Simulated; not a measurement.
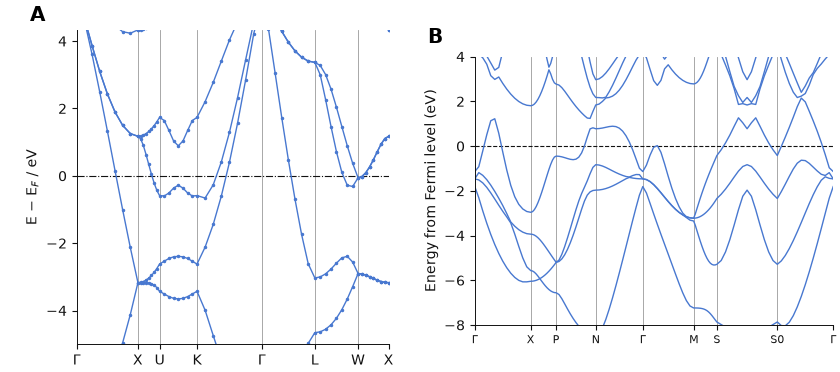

Two computed band structures (energies from the Fermi level, put mid-gap where there is a gap).

> Match each plot to its system.
1. Zn, space group Fd-3m (No. 227), 2 atoms in the cell; PBE, the program
2. SnP, space group I4mm (No. 107), 2 atoms in the cell; PBE, the program

A is 1 (Zn: metal, path Γ–X–U–K–Γ–L–W–X); B is 2 (SnP: metal, path Γ–X–P–N–Γ–M–S–S0–Γ).

Of two timed runs behind this (inputs of 2 atoms), the shorter took 12 s of wall time and the longer 29 s, on one thread of Arm Neoverse V1 or Arm Neoverse V2. The hosts were shared with other jobs. The program was a development build.
